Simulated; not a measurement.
Given this structure:

```xyz
12
Lattice="3.8489 0.0000 0.0000 0.0000 5.4431 0.0000 0.0000 0.0000 24.6222" Properties=species:S:1:pos:R:3 pbc="T T T"
Zn    1.9244    2.4299    7.9349
S     0.0000    1.3590    7.3647
Zn    0.0000    0.0827    9.3188
S     1.9244    4.1614    9.4503
Zn    1.9244    2.7912   11.3949
S     0.0000    1.4227   11.3143
Zn    0.0000    0.0697   13.2273
S     1.9244    4.1442   13.3079
Zn    1.9244    2.8043   15.3034
S     0.0000    1.4399   15.1719
Zn    0.0000    5.1515   16.6873
S     1.9244    4.0806   17.2575
```

**Give a crystallographic description of this input.**

The stoichiometry is ZnS. Atoms per cell: 12 (6 Zn, 6 S). Zn takes three kinds of site: two a cell with three S in a trigonal planar arrangement at 2.27 to 2.30 Å; two a cell with four S in a tetrahedral arrangement at 2.33 to 2.40 Å; two a cell with four S in a tetrahedral arrangement at 2.34 to 2.38 Å. S takes three kinds of site: two a cell with three Zn in a trigonal pyramidal arrangement at 2.27 to 2.33 Å; two a cell with four Zn in a distorted tetrahedral arrangement at 2.30 to 2.38 Å; two a cell with four Zn in a tetrahedral arrangement at 2.34 to 2.40 Å. The contacts within bonding distance build ZnS layers parallel to (001).

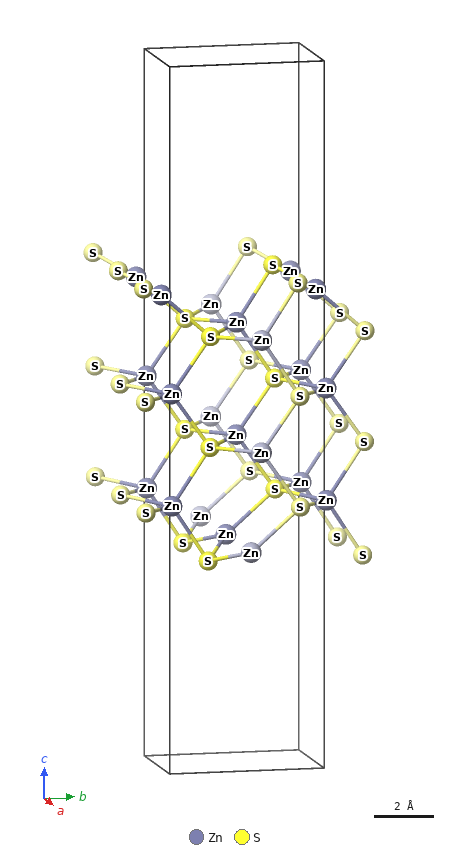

The image is a ball-and-stick drawing of a crystal, viewed slightly off an axis. The wireframe shows the simulation cell. Bonded neighbours in the next cells are drawn too, in fainter colours.

Origin of the cell: a structure based on an entry of the Crystallography Open Database, from which, or from its relaxed cell, a slab was cut. The atoms were relaxed in a fixed cell with DFT PBE, scalar-relativistic, plane waves, PAW.

Timing: the PBE relaxation behind this (12 atoms in its input) took 6.2 min of wall time on one thread of Arm Neoverse V1, with a peak memory of 0.74 GiB. Launch command: `dft run input.yaml --threads 1 --pin off --max-ram 2560MiB --backend cpu --events-out ev --progress --plain --runs-dir out`. The host was shared with other jobs. The program was a development build.
